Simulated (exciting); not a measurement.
## Energy of NaHg$_{2}$ along an even scaling of the cell

System: NaHg$_{2}$ (P6/mmm, 3 atoms in the cell).
Method: Kohn-Sham DFT of a periodic cell, PBEsol, all-electron LAPW+lo, shipped species files, no spin polarisation (exciting sodium).

The 7 runs differ only in the geometry, by an even scaling of the cell at fixed fractional positions. The structure derives from an entry of the Crystallography Open Database.

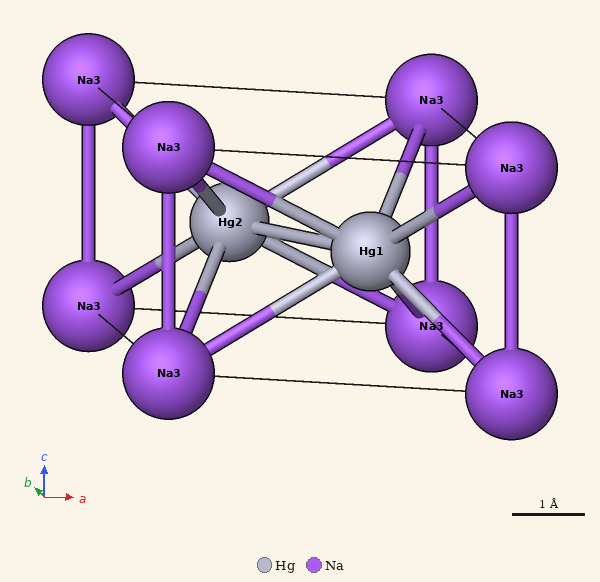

Figure 1. The structure of run 4 (ball-and-stick view of the cell of the calculation, seen slightly off an axis; atoms are numbered from 1 in the order of the input). An atom can appear more than once, as a periodic image.

## Input of run 4
```
<input>
  <title>NaHg2</title>
  <structure speciespath="./" tshift="false">
    <crystal scale="1">
      <basevect>9.503432680743 0.000000000000 0.000000000000</basevect>
      <basevect>-4.751716340371 8.230214124618 0.000000000000</basevect>
      <basevect>0.000000000000 0.000000000000 6.104571272991</basevect>
    </crystal>
    <species speciesfile="Hg.xml" rmt="2.3">
      <atom coord="0.666666666700 0.333333333300 0.500000000000"/>
      <atom coord="0.333333333300 0.666666666700 0.500000000000"/>
    </species>
    <species speciesfile="Na.xml" rmt="2">
      <atom coord="0.000000000000 0.000000000000 0.000000000000"/>
    </species>
  </structure>
  <groundstate do="fromscratch" ngridk="6 6 8" rgkmax="7.8" gmaxvr="14" lmaxapw="10" lmaxmat="10" lmaxvr="8" xctype="GGA_PBE_SOL" stype="Fermi Dirac" swidth="0.00183747" nempty="12" ValenceRelativity="iora*" epsengy="1e-05" epspot="1e-05" maxscl="60" tforce="true" outputlevel="normal"/>
</input>
```

Command:
```bash
OMP_NUM_THREADS=1 exciting_smp
```

Run 2 has the same physical settings and fractional positions; its lattice vectors (Å) are:
```
   4.961032    0.000000    0.000000
  -2.480516    4.296380    0.000000
   0.000000    0.000000    3.186741
```

## Results, with one run withheld

| run | volume per atom (Å³) | free energy per atom, from the lowest run given (meV) |
| --- | --- | --- |
| 1 | 22.170 | 6.74 |
| 2 | 22.641 | ? |
| 3 | 23.113 | 0.07 |
| 4 | 23.585 | 0.00 |
| 5 | 24.056 | 1.91 |
| 6 | 24.528 | 5.38 |
| 7 | 25.000 | 9.86 |

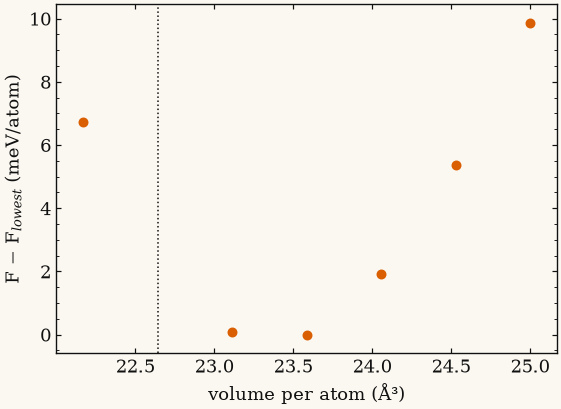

Figure 2. Free energy per atom of the runs given; the dotted line marks run 2.

What should run 2 give?

A cubic polynomial in V^(−2/3) (the Birch–Murnaghan form), fitted to the 6 runs given, misses them by at most 0.08 meV per atom. With x = V^(−2/3) − 0.12116 Å⁻², it reads F = 0.41274 − 928.72 x + 3.4061e+05 x² + 5.7684e+06 x³ (meV per atom). At run 2 it gives 2.10 meV per atom, and the run itself gives 2.21. The fit has its minimum at 23.330 Å³ per atom, where V d²F/dV² gives 33.3 GPa. Cell shape and fractional positions are held, so this is the stiffness under even scaling; the relaxed bulk modulus wasn't computed.

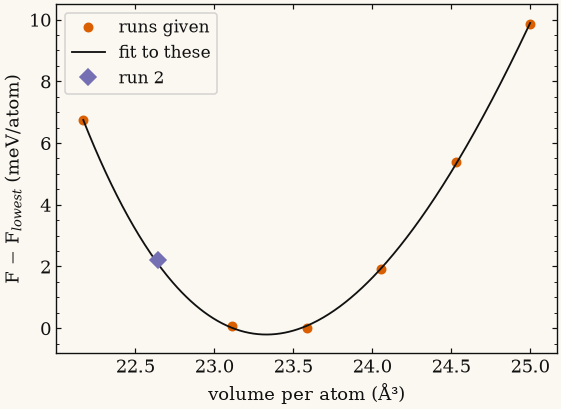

Figure 3. The fit and the withheld run.

## Some lines of the output (run 2)
```
[...]
 DOS at Fermi energy (states/Ha/cell)       :        10.83734930
 Absolute change in total energy   (target) :  0.209494E-04  ( 0.100000E-04)
 Total energy                               :    -39474.98917641
 DOS at Fermi energy (states/Ha/cell)       :        10.83734100
 Absolute change in total energy   (target) :  0.377623E-04  ( 0.100000E-04)
 Total energy                               :    -39474.98917149
 Fermi energy                               :         0.22589041
 DOS at Fermi energy (states/Ha/cell)       :        10.83734078
 Absolute change in total energy   (target) :  0.491662E-05  ( 0.100000E-04)
 Total energy                               :    -39474.98917260
 DOS at Fermi energy (states/Ha/cell)       :        10.83734138
 Absolute change in total energy   (target) :  0.111524E-05  ( 0.100000E-04)
 Total energy                               :    -39474.98917178
 DOS at Fermi energy (states/Ha/cell)       :        10.83734139
```

Notes: Spin–orbit coupling is left out, which matters for Hg.

Wall times with 3 atoms in the input: PBEsol equation of state (6 runs), 2.2 to 2.7 min each; PBEsol single point, 2.8 min. They ran on one thread of Intel Xeon 6975P-C (Granite Rapids). This isn't a like-for-like benchmark. The hosts were shared with other jobs, which can slow a run.
